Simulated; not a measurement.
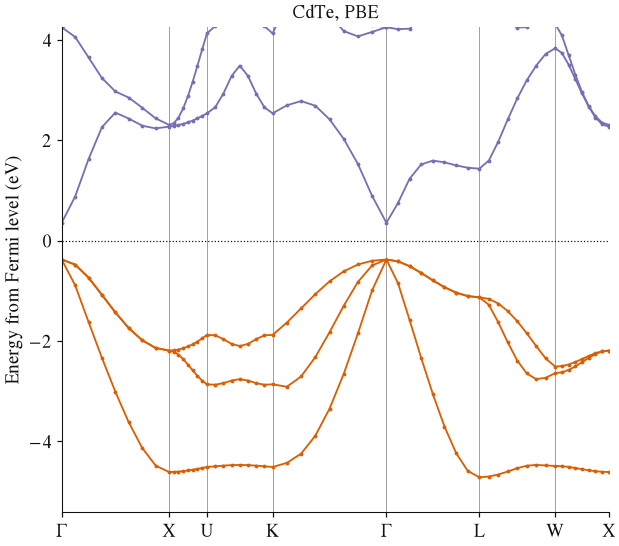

Band structure. Energies are counted from the Fermi level. The path runs straight from each named point to the next.

Q: Which Bravais lattice do the labels of the path belong to?

A: A face-centred cubic lattice: the path Γ–X–U–K–Γ–L–W–X runs through the special points of its Brillouin zone.

System: CdTe, space group F-43m (No. 216), 2 atoms in the cell, a database entry, rescaled.

```
Cd Te
1.0
     0.00000    3.25515    3.25515
     3.25515    0.00000    3.25515
     3.25515    3.25515    0.00000
Cd Te
1 1
Direct
  0.00000 0.00000 0.00000
  0.25000 0.25000 0.25000
```

Method: DFT with PBE, PAW plane waves, no spin polarisation, 7×7×7 k mesh, 420 eV cutoff, Fermi-Dirac smearing of 0.024 eV.

Q: Is there a gap? Give its size, its kind and where the band edges lie.

A: A semiconductor. The gap along this path is 0.73 eV and direct: both edges lie at Γ.

Q: How much do the top valence band and the lowest conduction band disperse along the path?

A: The top valence band spans 2.1 eV and the lowest conduction band 3.5 eV.

Q: How many bands meet at the valence-band top?

A: Three bands meet at the valence-band top at Γ: it is triply degenerate (spin aside).

Q: What are the direct gaps at W, Γ and U?

A: The direct gaps are 6.34 eV at W, 0.73 eV at Γ and 4.42 eV at U.

Spin-orbit coupling is left out, which matters for Te.

Timing: the run behind this (2 atoms in its input) took 19 s (wall time) on one thread (processor not recorded). The program was a development build.
